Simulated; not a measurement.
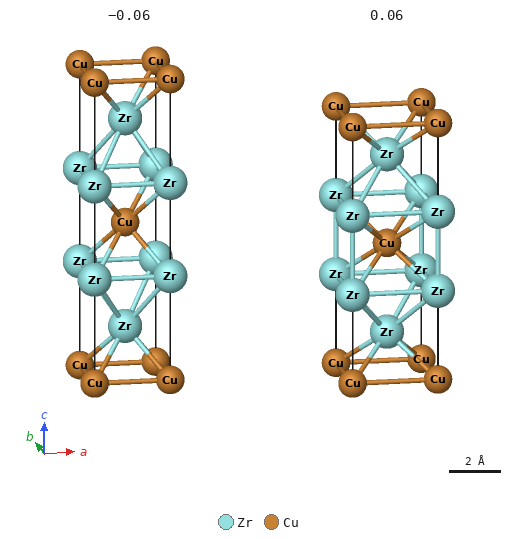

Solid Zr2Cu (set up in I4/mmm), under biaxial strain in the a–b plane (c and atoms relaxed), with energies (extrapolated to zero smearing) counted from the relaxed crystal, which is the row at zero. The picture shows the first and the last member. Style: ball-and-stick. Shown: the cell of the calculation, slightly off an axis.

Computed with an electronic-structure code: DFT PBE, scalar-relativistic, plane waves, PAW. Set-up: plane-wave cutoff 420 eV; k-point mesh 12 × 12 × 4; occupations gaussian; smearing width 0.1 eV; no spin polarisation; force threshold 0.008 eV/Å.

```tsv
strain	energy (meV/atom)	a (Å)	c (Å)
−0.06	46.09	3.037	12.210
−0.04	23.09	3.102	11.833
−0.02	5.91	3.166	11.496
0.0	0.00	3.231	11.203
0.02	?	?	?
0.04	24.10	3.360	10.671
0.06	52.35	3.425	10.405
```

### One row is withheld. What does the calculation give there?

A parabola through three neighbouring rows (0.0, 0.04, 0.06) gives, with Lagrange weights, (0.3333)(0.00) + (1.0000)(24.10) + (−0.3333)(52.35) = 6.65 meV/atom. The calculation gives 6.30 meV/atom (a = 3.295 Å, c = 10.931 Å). The estimate is 0.35 meV/atom too high. From the first member to the last: Zr–Zr 3.780 → 3.210 Å, Zr–Zr 3.037 → 3.425 Å, Cu–Cu 3.037 → 3.425 Å.

The whole series:

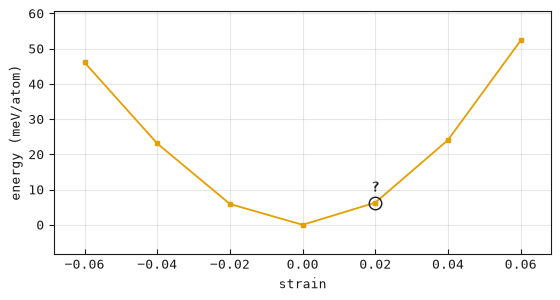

Wall-clock times with 6 atoms in the input, where recorded: PBE single point, 7.6 s; PBE cell relaxation (6 runs), 46 to 71 s each. They ran on one thread (processor not recorded). Launch command: `dft run input.yaml --threads 1 --pin off --max-ram 1331MiB --backend cpu --events-out ev --progress --plain --runs-dir out`. The times give a sense of scale, and aren't a controlled comparison. The program was a development build.
